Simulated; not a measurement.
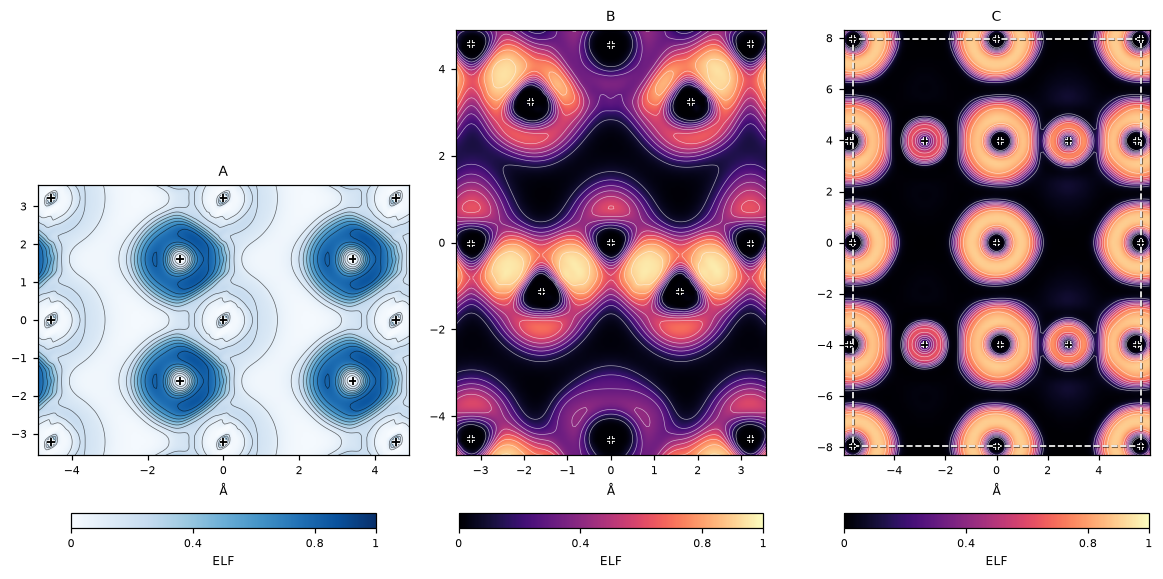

The electron localisation function of 3 systems, each on a plane through atoms (crosses mark nuclei in the plane).

Computed with DFT PBE, scalar-relativistic, plane waves, PAW.

System 1: Cs2NaScBr6, the (011) plane of the conventional cell. Space group Fm-3m; a structure from a database of computed crystals, not necessarily the ambient phase.

```yaml
crystal:
  lattice:
    - [11.26758, 0.00000, 0.00000]
    - [0.00000, 11.26758, 0.00000]
    - [0.00000, 0.00000, 11.26758]
  atoms:
    - { symbol: Cs, position: [0.75000, 0.25000, 0.25000] }
    - { symbol: Cs, position: [0.25000, 0.75000, 0.25000] }
    - { symbol: Cs, position: [0.25000, 0.25000, 0.75000] }
    - { symbol: Cs, position: [0.75000, 0.75000, 0.75000] }
    - { symbol: Cs, position: [0.25000, 0.25000, 0.25000] }
    - { symbol: Cs, position: [0.75000, 0.75000, 0.25000] }
    - { symbol: Cs, position: [0.75000, 0.25000, 0.75000] }
    - { symbol: Cs, position: [0.25000, 0.75000, 0.75000] }
    - { symbol: Na, position: [0.50000, 0.00000, 0.00000] }
    - { symbol: Na, position: [0.00000, 0.50000, 0.00000] }
    - { symbol: Na, position: [0.00000, 0.00000, 0.50000] }
    - { symbol: Na, position: [0.50000, 0.50000, 0.50000] }
    - { symbol: Sc, position: [0.00000, 0.00000, 0.00000] }
    - { symbol: Sc, position: [0.50000, 0.50000, 0.00000] }
    - { symbol: Sc, position: [0.50000, 0.00000, 0.50000] }
    - { symbol: Sc, position: [0.00000, 0.50000, 0.50000] }
    - { symbol: Br, position: [0.23670, 0.00000, 0.00000] }
    - { symbol: Br, position: [0.73670, 0.50000, 0.00000] }
    - { symbol: Br, position: [0.73670, 0.00000, 0.50000] }
    - { symbol: Br, position: [0.23670, 0.50000, 0.50000] }
    - { symbol: Br, position: [0.00000, 0.00000, 0.23670] }
    - { symbol: Br, position: [0.50000, 0.50000, 0.23670] }
    - { symbol: Br, position: [0.50000, 0.00000, 0.73670] }
    - { symbol: Br, position: [0.00000, 0.50000, 0.73670] }
    - { symbol: Br, position: [0.76330, 0.00000, 0.00000] }
    - { symbol: Br, position: [0.26330, 0.50000, 0.00000] }
    - { symbol: Br, position: [0.26330, 0.00000, 0.50000] }
    - { symbol: Br, position: [0.76330, 0.50000, 0.50000] }
    - { symbol: Br, position: [0.00000, 0.23670, 0.00000] }
    - { symbol: Br, position: [0.50000, 0.73670, 0.00000] }
    - { symbol: Br, position: [0.50000, 0.23670, 0.50000] }
    - { symbol: Br, position: [0.00000, 0.73670, 0.50000] }
    - { symbol: Br, position: [0.50000, 0.26330, 0.00000] }
    - { symbol: Br, position: [0.00000, 0.76330, 0.00000] }
    - { symbol: Br, position: [0.00000, 0.26330, 0.50000] }
    - { symbol: Br, position: [0.50000, 0.76330, 0.50000] }
    - { symbol: Br, position: [0.50000, 0.00000, 0.26330] }
    - { symbol: Br, position: [0.00000, 0.50000, 0.26330] }
    - { symbol: Br, position: [0.00000, 0.00000, 0.76330] }
    - { symbol: Br, position: [0.50000, 0.50000, 0.76330] }
```

System 2: GaN, the (110) plane of the conventional cell. Space group F-43m; a structure from a database of computed crystals, not necessarily the ambient phase.

```
Ga N
1.0
     4.54838    0.00000    0.00000
     0.00000    0.00000   -4.54838
     0.00000    4.54838    0.00000
Ga N
4 4
Direct
  0.50000 0.50000 0.00000
  0.00000 0.50000 0.50000
  0.00000 0.00000 0.00000
  0.50000 0.00000 0.50000
  0.75000 0.75000 0.25000
  0.25000 0.75000 0.75000
  0.25000 0.25000 0.25000
  0.75000 0.25000 0.75000
```

System 3: TlB7P8 (cell charge +1, with a compensating background) (cell with a defect), the (101̄) plane of the calculation cell. Spin-polarised.

```xyz
16
Lattice="0.0000 4.5482 -4.5482 4.5482 4.5482 0.0000 4.5482 0.0000 -4.5482" Properties=species:S:1:pos:R:3 pbc="T T T"
Tl    2.2741    4.5482   -2.2741
B     4.5482    6.8223   -2.2953
B     2.2953    6.8223   -4.5482
B     4.5482    9.0752   -4.5482
B     4.5482    4.5694   -4.5482
B     6.8011    6.8223   -4.5482
B     4.5482    6.8223   -6.8011
B     2.2741    0.0000   -2.2741
P     3.5827    3.2396   -3.5827
P     5.6934    5.6771   -3.4030
P     3.4030    5.6771   -5.6934
P     5.6934    7.9675   -5.6934
P     5.5137    3.2396   -5.5137
P     8.1309    5.8568   -5.5137
P     5.5137    5.8568   -8.1309
P     7.9512    7.9675   -7.9512
```

Which map belongs to which system?

Panel A is system 2, GaN: the plane holds Ga and N. Ga–N (1.97 Å): the ELF peaks at about 0.85 in the valence shell of N, 0.7 Å from its nucleus, and is about 0.45 at the midpoint. Panel B is system 3, TlB7P8: the plane holds Tl, B and P. B–P (1.91 Å): the ELF peaks at about 0.95 between the atoms. Panel C is system 1, Cs2NaScBr6: the plane holds Cs, Na, Sc and Br. Sc–Br (2.67 Å): the ELF is about 0.50 at the midpoint.

Wall time of the runs: PBE cell relaxation (2 atoms), 1.9 s on 4 threads; PBE single point (10 atoms), 3.9 s on 2 threads; PBE relaxation (16 atoms), 6.5 s on 4 threads. They ran on Intel Xeon 6975P-C (Granite Rapids). Launch command of the longest: `dft run input.yaml --threads 4 --pin off --max-ram 8192MiB --backend cpu --events-out ev --progress --plain --runs-dir out`. Each time covers all that its run computed. The hosts were shared with other jobs. The program was a development build.
